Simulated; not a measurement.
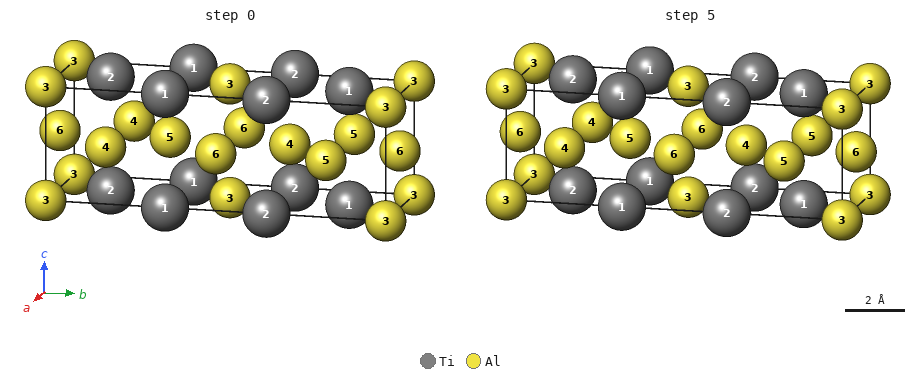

The structure of crystalline TiAl2 (set up in Cmmm) before (left) and after (right) a relaxation, at one scale.

The picture is a spheres-only view of the conventional cell (2 times the calculation's cell), seen slightly off an axis. Lengths and directions refer to the drawn axes.

Case: relaxed functional: LDA.

All numbers below come from DFT LDA, scalar-relativistic, plane waves, PAW. (plane-wave cutoff 420 eV; k-point mesh 10 × 10 × 10; occupations gaussian; smearing width 0.1 eV; no spin polarisation; cell and atoms relaxed; force threshold 0.01 eV/Å; at most 60 steps)

Q: Summarise the run.

A: Over 3 accepted moves (5 points after the start) the energy falls by 32.4 meV per atom. Largest force component: 0.77 eV/Å at the start, 0.0026 eV/Å at the end. The pressure goes from −5.87 to −0.04 GPa. The line search rejected the trial step at point 1 of the run, counted from 0. The SCF was repeated once at an unchanged geometry on a basis and grid sized afresh for the cell, which shifted the energy by 0.3 meV per atom at most. The largest moves relative to the cell, 0.084 Å, are those of Ti1 and Ti2. Ti2 goes along +b. By element the largest moves are Ti 0.084 Å, Al 0.036 Å. The drawn cell changes as follows: a 3.959 → 3.864 Å (−2.4 %), b 12.094 → 11.947 Å (−1.2 %), c 4.032 → 3.932 Å (−2.5 %); the volume changes by −6.0 %. Near-neighbour distances that change, for instance: Ti1–Ti2 3.144 → 2.962 Å, Ti1–Al4 2.923 → 2.835 Å, Ti1–Al5 2.844 → 2.764 Å, Al3–Al4 2.932 → 2.853 Å. The space group stays Cmmm (No. 65).

The LDA cell relaxation behind this (6 atoms in its input) took 6.7 min of wall time on one thread of Intel Xeon at 2.5 GHz (Skylake/Cascade Lake), with a peak memory of 0.64 GiB. Command: `dft run input.yaml --threads 1 --pin off --max-ram 2560MiB --backend cpu --events-out ev --progress --plain --runs-dir out`. The host was shared with other jobs. The program was a development build.
